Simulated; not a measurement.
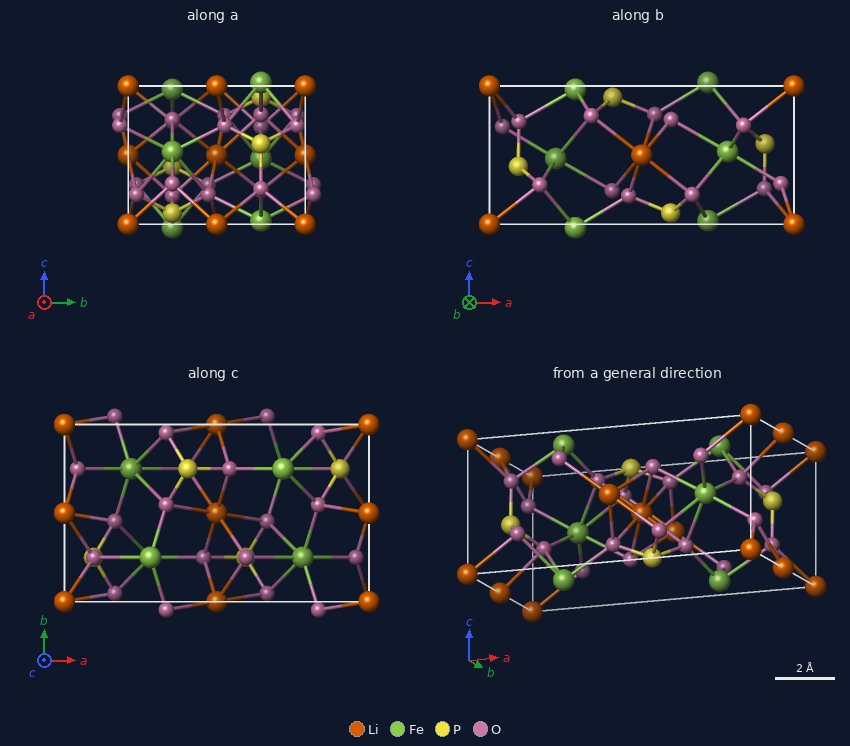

We look at a ball-and-stick model of the crystal along the a axis, along the b axis, along the c axis and from a general direction. The wireframe shows the conventional unit cell.

Bonding distances used: Fe–O up to 2.57 Å, Li–O up to 2.52 Å, O–P up to 2.01 Å (cut-off distances).

Question: What is the formula unit?

Answer: LiFePO$_{4}$. The cell holds 4 Li, 4 Fe, 4 P, 16 O, counting shared atoms by their share.

Question: Identify the Bravais lattice.

Answer: Primitive orthorhombic.

Question: What does the coordination shell of Fe look like?

Answer: Six O at about 2.1 to 2.2 Å.

Origin of the cell: a measured structure from the Crystallography Open Database. Earlier steps of the study may have refined or changed the cell and positions. An electronic-structure calculation with the program was run on it.

At this level of theory the cell isn't at rest (compressed, at 5 GPa and force components up to 0.8 eV/Å), so its distances can differ from those at equilibrium, the more so the softer the solid.

Run time: the run behind this (28 atoms in its input) needed 3.3 min of wall time on 4 threads of AMD EPYC (Zen 3), with a peak memory of 1.8 GiB. Command: `dft run input.yaml --threads 4 --pin off --max-ram 8192MiB --backend cpu --events-out ev --progress --plain --runs-dir out`. The host was shared with other jobs. The program was a development build.
